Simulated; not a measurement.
One cell, run at 12 values of the plane-wave cutoff (density cutoff scaled with it).
- system: InGaAs2 (R3m, 4 atoms in the cell)
- method: unnamed code, DFT PBE, scalar-relativistic, plane waves, PAW; 12×12×12 k-mesh, Gaussian smearing of 0.1 eV
ΔE is the free energy less its value at the largest setting, 850 eV.
Dashed lines or grey bands mark the tolerance: 1 meV/atom and 0.1 GPa.
On logarithmic panels, open markers lie below the reference value and filled ones above.
The pressure holds the program's Pulay correction for the finite basis; without it, low cutoffs would be much further off.
Values: 150 eV, 200 eV, 250 eV, 300 eV, 350 eV, 380 eV, 420 eV, 460 eV, 520 eV, 600 eV, 700 eV and 850 eV.

> How do the results converge (to 1 meV/atom and 0.1 GPa)?

The free energy is within 1 meV/atom of the largest setting's value from 460 eV on. It is off by 34000 meV/atom at 150 eV, 82 meV/atom at 300 eV and 1.3 meV/atom at 420 eV (always above it). The pressure is within 0.1 GPa of the largest setting's value from 350 eV on. It is off by 3 GPa at 150 eV, 0.71 GPa at 250 eV and 0.12 GPa at 300 eV. The smaller bases give higher energies, which fall towards the limit as the basis grows.

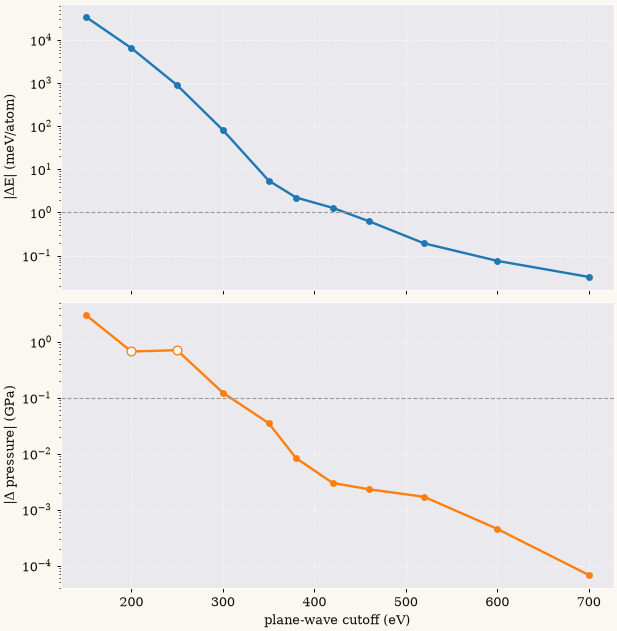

Time and hardware: 12 timed runs behind this (PBE single point; inputs of 4 atoms) needed 25 s to 2.8 min of wall time each (median 68 s), on one thread of Arm Neoverse V1. Launch command: `dft run input.yaml --threads 1 --pin off --max-ram 2560MiB --backend cpu --events-out ev --progress --plain --runs-dir out`. The hosts were shared with other jobs. The program was a development build.
